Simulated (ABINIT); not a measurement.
# Optical-spectrum calculation of SrBi₃ (part 2 of 2)

Continued. System: SrBi₃ (4 atoms in the cell). Method: Kohn-Sham DFT of a periodic cell, LDA, HGH LDA, no spin polarisation (ABINIT 10.8.3); cutoff 380.96 eV, 8×8×8 k-mesh, Gaussian smearing of 0.136 eV. The structure derives from a Materials Project entry.

Log, continued:
```
 cartesian coordinates (angstrom) at end:
    1      0.00000000000000     2.52610953328321     2.52610953328321
    2      2.52610953328321     0.00000000000000     2.52610953328321
    3      2.52610953328321     2.52610953328321     0.00000000000000
    4      0.00000000000000     0.00000000000000     0.00000000000000

 cartesian forces (hartree/bohr) at end:
    1     -0.00000000000000    -0.00000000000000    -0.00000000000000
    2     -0.00000000000000    -0.00000000000000    -0.00000000000000
    3     -0.00000000000000    -0.00000000000000    -0.00000000000000
    4     -0.00000000000000    -0.00000000000000    -0.00000000000000
 frms,max,avg= 0.0000000E+00 0.0000000E+00   0.000E+00  0.000E+00  0.000E+00 h/b

 cartesian forces (eV/Angstrom) at end:
    1     -0.00000000000000    -0.00000000000000    -0.00000000000000
    2     -0.00000000000000    -0.00000000000000    -0.00000000000000
    3     -0.00000000000000    -0.00000000000000    -0.00000000000000
    4     -0.00000000000000    -0.00000000000000    -0.00000000000000
 frms,max,avg= 0.0000000E+00 0.0000000E+00   0.000E+00  0.000E+00  0.000E+00 e/A
 length scales=  9.547310363900  9.547310363900  9.547310363900 bohr
              =  5.052219066566  5.052219066566  5.052219066566 angstroms
 Fermi (or HOMO) energy (hartree) =   0.05669   Average Vxc (hartree)=  -0.29962
 Eigenvalues (hartree) for nkpt=  20  k points:
 kpt#   1, nband= 13, wtk=  0.01563, kpt=  0.0625  0.0625  0.0625 (reduced coord)
  -0.40213   -0.29464   -0.29464   -0.06936   -0.05928   -0.05928    0.05771    0.05771
   0.07983    0.11458    0.13556    0.13556    0.13972
      occupation numbers for kpt#   1
   2.00000    2.00000    2.00000    2.00000    2.00000    2.00000    0.77209    0.77209
   0.00000    0.00000    0.00000    0.00000    0.00000
 prteigrs : prtvol=0 or 1, do not print more k-points.

--- !EnergyTerms
iteration_state     : {dtset: 1, }
comment             : Components of total free energy in Hartree
kinetic             :  5.55195399133212E+00
hartree             :  9.99129267601140E-01
xc                  : -4.44049382516690E+00
Ewald energy        : -1.81452162597217E+01
psp_core            :  2.44749988090361E+00
local_psp           : -3.95736291616859E+00
non_local_psp       : -7.70277763090117E-02
internal            : -1.76215176375293E+01
'-kT*entropy'       : -4.04210325943954E-04
total_energy        : -1.76219218478552E+01
total_energy_eV     : -4.79516921798480E+02
band_energy         : -2.27131328262934E+00
...

 Cartesian components of stress tensor (hartree/bohr^3)
  sigma(1 1)=  1.44638914E-04  sigma(3 2)=  0.00000000E+00
  sigma(2 2)=  1.44638914E-04  sigma(3 1)=  0.00000000E+00
  sigma(3 3)=  1.44638914E-04  sigma(2 1)=  0.00000000E+00

-Cartesian components of stress tensor (GPa)         [Pressure= -4.2554E+00 GPa]
- sigma(1 1)=  4.25542377E+00  sigma(3 2)=  0.00000000E+00
- sigma(2 2)=  4.25542377E+00  sigma(3 1)=  0.00000000E+00
- sigma(3 3)=  4.25542377E+00  sigma(2 1)=  0.00000000E+00

================================================================================
== DATASET  2 ==================================================================

--- !DatasetInfo
iteration_state: {dtset: 2, }
dimensions: {natom: 4, nkpt: 20, mband: 20, nsppol: 1, nspinor: 1, nspden: 1, mpw: 2218, }
cutoff_energies: {ecut:  14.0, pawecutdg:  -1.0, }
electrons: {nelect:   1.70000000E+01, charge:   0.00000000E+00, occopt:   7.00000000E+00, tsmear:   4.99791000E-03, }
meta: {optdriver: 0, ionmov: 0, optcell: 0, iscf: -3, paral_kgb: 0, }
...

 mkfilename : getden/=0, take file _DEN from output of DATASET   1.

 Exchange-correlation functional for the present dataset will be:
  LDA: Perdew-Wang 92 LSD fit to Ceperley-Alder data - ixc=7
  J.P.Perdew and Y.Wang, PRB 45, 13244 (1992)

 Real(R)+Recip(G) space primitive vectors, cartesian coordinates (Bohr,Bohr^-1):
 R(1)=  9.5473104  0.0000000  0.0000000  G(1)=  0.1047415  0.0000000  0.0000000
 R(2)=  0.0000000  9.5473104  0.0000000  G(2)=  0.0000000  0.1047415  0.0000000
 R(3)=  0.0000000  0.0000000  9.5473104  G(3)=  0.0000000  0.0000000  0.1047415
 Unit cell volume ucvol=  8.7024818E+02 bohr^3
 Angles (23,13,12)=  9.00000000E+01  9.00000000E+01  9.00000000E+01 degrees

 getcut: wavevector=  0.0000  0.0000  0.0000  ngfft=  36  36  36
         ecut(hartree)=     14.000   => boxcut(ratio)=   2.23868

 getcut : COMMENT -
  Note that boxcut > 2.2 ; recall that boxcut=Gcut(box)/Gcut(sphere) = 2
  is sufficient for exact treatment of convolution.
  Such a large boxcut is a waste : you could raise ecut
  e.g. ecut=   17.540933 Hartrees makes boxcut=2

--------------------------------------------------------------------------------

================================================================================

--- !BeginCycle
iteration_state: {dtset: 2, }
solver: {iscf: -3, nstep: 120, nline: 4, wfoptalg: 0, }
tolerances: {tolwfr: 1.00E-12, }
...

     iter   Etot(hartree)      deltaE(h)  residm     vres2
 Non-SCF case, kpt    1 (  0.06250  0.06250  0.06250), residuals and eigenvalues=
  7.53E-13  4.57E-13  7.13E-13  5.36E-13  2.85E-13  7.86E-13  5.59E-13  5.75E-13
  5.50E-13  2.61E-13  6.66E-13  8.34E-13  1.28E-13  9.56E-13  7.96E-13  4.05E-13
  8.05E-13  3.65E-13  7.86E-10  3.24E-05
 -4.0213E-01 -2.9464E-01 -2.9464E-01 -6.9359E-02 -5.9278E-02 -5.9278E-02
  5.7711E-02  5.7711E-02  7.9835E-02  1.1458E-01  1.3556E-01  1.3556E-01
  1.3972E-01  1.5091E-01  1.5695E-01  1.5695E-01  1.6491E-01  1.6491E-01
  2.9860E-01  3.6484E-01
 prteigrs : prtvol=0 or 1, do not print more k-points.

--- !ResultsGS
iteration_state: {dtset: 2, }
comment   : Summary of ground state results
lattice_vectors:
- [  9.5473104,   0.0000000,   0.0000000, ]
- [  0.0000000,   9.5473104,   0.0000000, ]
- [  0.0000000,   0.0000000,   9.5473104, ]
lattice_lengths: [   9.54731,    9.54731,    9.54731, ]
lattice_angles: [ 90.000,  90.000,  90.000, ] # degrees, (23, 13, 12)
lattice_volume:   8.7024818E+02
convergence: {deltae:  0.000E+00, res2:  0.000E+00, residm:  9.995E-13, diffor:  0.000E+00, }
etotal    :  -1.76219218E+01
entropy   :   0.00000000E+00
fermie    :   5.66879022E-02
cartesian_stress_tensor: null
pressure_GPa: null
xred      :
- [  0.0000E+00,   5.0000E-01,   5.0000E-01, Bi]
- [  5.0000E-01,   0.0000E+00,   5.0000E-01, Bi]
- [  5.0000E-01,   5.0000E-01,   0.0000E+00, Bi]
- [  0.0000E+00,   0.0000E+00,   0.0000E+00, Sr]
cartesian_forces: null
force_length_stats: {min: null, max: null, mean: null, }
...

 Integrated electronic density in atomic spheres:
 ------------------------------------------------
 Atom  Sphere_radius  Integrated_density
    1        2.00000          1.43161657
    2        2.00000          1.43161657
    3        2.00000          1.43161657
    4        2.00000          0.16738431
================================================================================

 ----iterations are completed or convergence reached----

 Mean square residual over all n,k,spin=   47.335E-14; max=  99.947E-14
 reduced coordinates (array xred) for    4 atoms
       0.000000000000      0.500000000000      0.500000000000
       0.500000000000      0.000000000000      0.500000000000
       0.500000000000      0.500000000000      0.000000000000
       0.000000000000      0.000000000000      0.000000000000

 cartesian coordinates (angstrom) at end:
    1      0.00000000000000     2.52610953328321     2.52610953328321
    2      2.52610953328321     0.00000000000000     2.52610953328321
    3      2.52610953328321     2.52610953328321     0.00000000000000
    4      0.00000000000000     0.00000000000000     0.00000000000000
 length scales=  9.547310363900  9.547310363900  9.547310363900 bohr
              =  5.052219066566  5.052219066566  5.052219066566 angstroms
 Eigenvalues (hartree) for nkpt=  20  k points:
 kpt#   1, nband= 20, wtk=  0.01563, kpt=  0.0625  0.0625  0.0625 (reduced coord)
  -0.40213   -0.29464   -0.29464   -0.06936   -0.05928   -0.05928    0.05771    0.05771
   0.07983    0.11458    0.13556    0.13556    0.13972    0.15091    0.15695    0.15695
   0.16491    0.16491    0.29860    0.36484
      occupation numbers for kpt#   1
   2.00000    2.00000    2.00000    2.00000    2.00000    2.00000    0.77209    0.77209
   0.00000    0.00000    0.00000    0.00000    0.00000    0.00000    0.00000    0.00000
   0.00000    0.00000    0.00000    0.00000
 prteigrs : prtvol=0 or 1, do not print more k-points.

--- !EnergyTerms
iteration_state     : {dtset: 2, }
comment             : Components of total free energy in Hartree
kinetic             :  5.55195385607777E+00
hartree             :  9.99129267601140E-01
xc                  : -4.44049382516690E+00
Ewald energy        : -1.81452162597217E+01
psp_core            :  2.44749988090361E+00
local_psp           : -3.95736291616859E+00
non_local_psp       : -7.70276489352592E-02
internal            : -1.76215176454099E+01
'-kT*entropy'       : -4.04210365289404E-04
total_energy        : -1.76219218557752E+01
...

--- !EnergyTermsDC
iteration_state     : {dtset: 2, }
comment             : '"Double-counting" decomposition of free energy'
band_energy         : -2.27131334141666E+00
Ewald energy        : -1.81452162597217E+01
psp_core            :  2.44749988090361E+00
xc_dc               :  3.47512082748292E-01
internal            : -1.76215176374864E+01
'-kT*entropy'       : -4.04210365289404E-04
total_energy_dc     : -1.76219218478517E+01
...

================================================================================
== DATASET  3 ==================================================================

--- !DatasetInfo
iteration_state: {dtset: 3, }
dimensions: {natom: 4, nkpt: 20, mband: 16, nsppol: 1, nspinor: 1, nspden: 1, mpw: 2218, }
cutoff_energies: {ecut:  14.0, pawecutdg:  -1.0, }
electrons: {nelect:   1.70000000E+01, charge:   0.00000000E+00, occopt:   7.00000000E+00, tsmear:   4.99791000E-03, }
meta: {optdriver: 8, wfk_task: 7, }
...

 mkfilename : getwfk/=0, take file _WFK from output of DATASET   2.

 Exchange-correlation functional for the present dataset will be:
  LDA: Perdew-Wang 92 LSD fit to Ceperley-Alder data - ixc=7
  J.P.Perdew and Y.Wang, PRB 45, 13244 (1992)

--------------------------------------------------------------------------------

 Computation of velocity matrix elements (DDK)

 Parameters extracted from the Abinit header:
    ecut:     14.0
    nkpt:    512
    mband:   20
    nsppol:  1
    nspinor: 1
    useylm:  0
    inclvkb: 2
    bmin: 1, bmax: 20
    Computing diagonal and off-diagonal matrix elements
    Between band index bmin: 1, bmax: 20

== END DATASET(S) ==============================================================
================================================================================

 -outvars: echo values of variables after computation  --------
            acell      9.5473103639E+00  9.5473103639E+00  9.5473103639E+00 Bohr
           etotal1    -1.7621921848E+01
           etotal2    -1.7621921848E+01
           etotal3     0.0000000000E+00
            fcart1    -0.0000000000E+00 -0.0000000000E+00 -0.0000000000E+00
                      -0.0000000000E+00 -0.0000000000E+00 -0.0000000000E+00
                      -0.0000000000E+00 -0.0000000000E+00 -0.0000000000E+00
                      -0.0000000000E+00 -0.0000000000E+00 -0.0000000000E+00
            fcart3     0.0000000000E+00  0.0000000000E+00  0.0000000000E+00
                       0.0000000000E+00  0.0000000000E+00  0.0000000000E+00
                       0.0000000000E+00  0.0000000000E+00  0.0000000000E+00
                       0.0000000000E+00  0.0000000000E+00  0.0000000000E+00
           strten1     1.4463891403E-04  1.4463891403E-04  1.4463891403E-04
                       0.0000000000E+00  0.0000000000E+00  0.0000000000E+00
           strten3     0.0000000000E+00  0.0000000000E+00  0.0000000000E+00
                       0.0000000000E+00  0.0000000000E+00  0.0000000000E+00
           xangst      0.0000000000E+00  2.5261095333E+00  2.5261095333E+00
                       2.5261095333E+00  0.0000000000E+00  2.5261095333E+00
                       2.5261095333E+00  2.5261095333E+00  0.0000000000E+00
                       0.0000000000E+00  0.0000000000E+00  0.0000000000E+00
             xred      0.0000000000E+00  5.0000000000E-01  5.0000000000E-01
                       5.0000000000E-01  0.0000000000E+00  5.0000000000E-01
                       5.0000000000E-01  5.0000000000E-01  0.0000000000E+00
                       0.0000000000E+00  0.0000000000E+00  0.0000000000E+00
 Calculation completed.
```

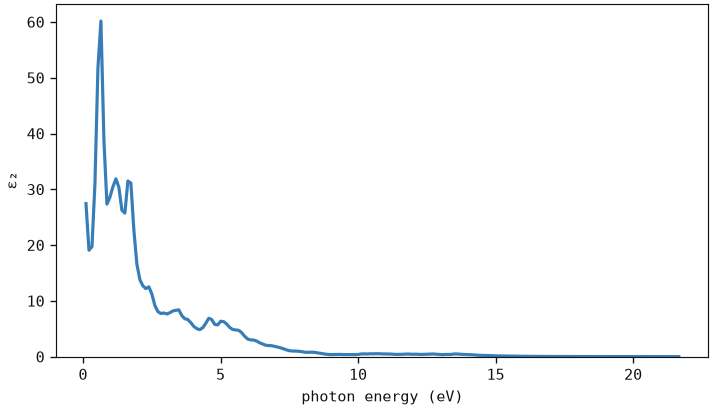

Fig. 1: Imaginary part of the dielectric function (first component that the program prints). The highest peak, 60.2, lies at 0.65 eV.

This output came from the following input.

Input:
```
# Datasets
ndtset 3

# Pseudopotentials
pp_dirpath "./"
pseudos "Bi.hgh, Sr.hgh"

# Structure
acell 9.5473103639 9.5473103639 9.5473103639
rprim
     1.0000000000     0.0000000000     0.0000000000
     0.0000000000     1.0000000000     0.0000000000
     0.0000000000     0.0000000000     1.0000000000
ntypat 2
znucl 83 38
natom 4
typat 1 1 1 2
xred
            0.0            1/2            1/2
            1/2            0.0            1/2
            1/2            1/2            0.0
            0.0            0.0            0.0

# Plane-wave basis
ecut 14.0

# k points
ngkpt 8 8 8
nshiftk 1
shiftk 0.5 0.5 0.5
istwfk *1

# Exchange and correlation
ixc 7

# Bands and occupations
occopt 7
tsmear 0.00499791

# SCF cycle
nstep 80

# Output
iomode 3
prteig 0
prtebands 0

# Dataset 1: ground state
nband1 13
tolvrs1 1.0e-12
prtden1 1
prtwf1 0
kptopt1 1

# Dataset 2: empty bands at fixed density
iscf2 -3
getden2 1
nband2 20
nbdbuf2 4
tolwfr2 1.0e-12
nstep2 120
prtden2 0
kptopt2 1

# Dataset 3: wave functions and velocity matrix elements in the full zone
optdriver3 8
wfk_task3 "wfk_optics_fullbz"
getwfk3 2
nband3 16
kptopt3 1
prtevk3 1
inclvkb3 2
```

File optic.abi:
```
&FILES
 ddkfile_1 = 'runo_DS3_1_EVK.nc',
 ddkfile_2 = 'runo_DS3_2_EVK.nc',
 ddkfile_3 = 'runo_DS3_3_EVK.nc',
 wfkfile = 'runo_DS3_WFK.nc'
/
&PARAMETERS
 broadening = 0.005512,
 domega = 0.002,
 maxomega = 0.8,
 scissor = 0.000000,
 tolerance = 0.002
/
&COMPUTATIONS
 num_lin_comp = 1,
 lin_comp = 11,
 num_nonlin_comp = 0
/
```

Launch command:
```bash
abinit run.abi > log 2>&1
optic optic.abi > optic.log 2>&1
```

Key numbers:

```tsv
quantity	value
outcome	converged
space group (tolerance 0.01 Å)	Pm-3m (221)
electrons treated	17
free energy	−479.5169 eV
Fermi energy of the self-consistent step	1.543 eV
pressure	−4.26 GPa
largest force (length of the vector)	under 0.001 eV/Å
hardware	1 thread of Arm Neoverse V2, 24 GiB of memory available, shared host
wall time	43 s
peak memory	0.44 GiB
```

Remarks:

Points of doubt noted for this run: no intraband term. Spin–orbit coupling is left out, which matters for Bi.
